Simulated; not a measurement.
## Electronic structure of Al3Cu in real space

```
CELL_PARAMETERS angstrom
-3.58820 0.00000 0.00000
0.00000 0.00000 -3.74515
0.00000 -4.45249 0.00000
ATOMIC_POSITIONS crystal
Al 0.00000 0.50000 0.50000
Al 0.50000 0.50000 0.00000
Al 0.50000 0.00000 0.50000
Cu 0.00000 0.00000 0.00000
```

Space group Pmmm; a point of a scan over the structure, not its minimum; a structure from a database of computed crystals, not necessarily the ambient phase; changed on purpose from its base cell (strain +e along x and -e along y -0.1100, strain +e along z and -e/2 along x and y -0.0467); computed pressure about 4 GPa in this cell; computed without spin polarisation; PAW files of the earlier set (soft_1).

These are results of an electronic-structure code, DFT PBE, scalar-relativistic, plane waves, PAW, not measurements.

The density is the valence pseudo-density of a PAW calculation; it isn't the true density close to the nuclei.

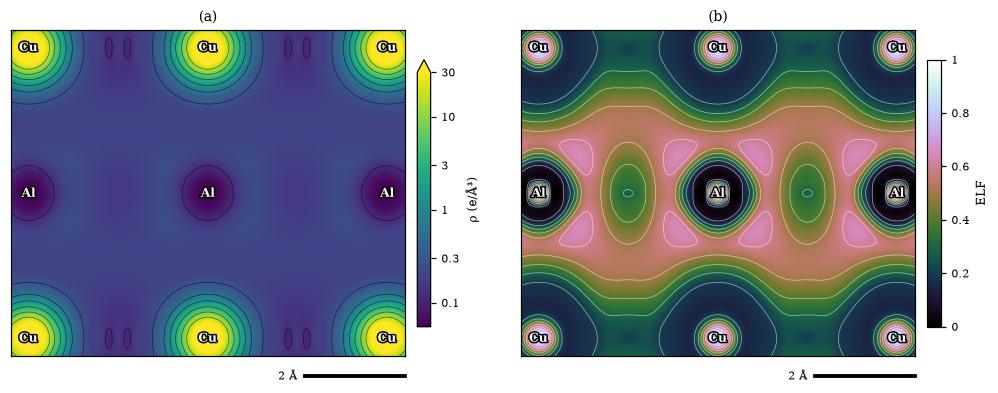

Figure 1. (a) valence pseudo-density; (b) electron localisation function on the (011) plane of the conventional cell.

Q: What do the fields say about this system?

A:
- Atoms in the plane: Al and Cu.
- Al–Cu (2.91 Å): ρ at the midpoint is about 0.19 e/Å³; the ELF is about 0.40 at the midpoint.
- Between the atoms the lowest density in this plane is 0.1 e/Å³.
- The features right at Cu lie inside the PAW spheres, where the map follows smoothed inner orbitals and isn't to be read closely.

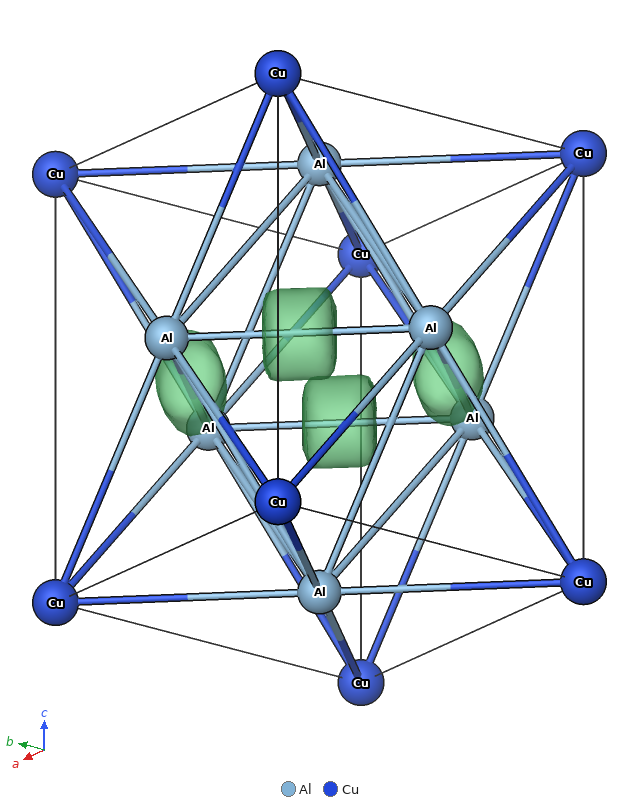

Figure 2. Isosurface of the electron localisation function at 0.7 (green), seen at an oblique angle. Core shells and regions of very low density are left out. Sticks mark near contacts.

Q: Describe the localisation domains.

A: At this value the surface marks out four regions between bonded Al–Al atoms, counted in one cell of 4 atoms. Any copies at cell faces, edges or corners count once.


Al–Al (2.59 Å): the ELF peaks at about 0.75 between the atoms. Al–Cu (2.59 Å): the ELF peaks at about 0.65 between the atoms.

Q: Metal or insulator at this level of theory?

A: It has no gap at the Fermi level in this calculation.

Time and hardware: the PBE single point behind this (4 atoms in its input) took 25 s of wall time on 2 threads of Arm Neoverse N1, with a peak memory of 0.52 GiB. The command was `dft run input.yaml --threads 2 --pin off --max-ram 4096MiB --backend cpu --events-out ev --progress --plain --runs-dir out`. The host was shared with other jobs. The program was a development build.
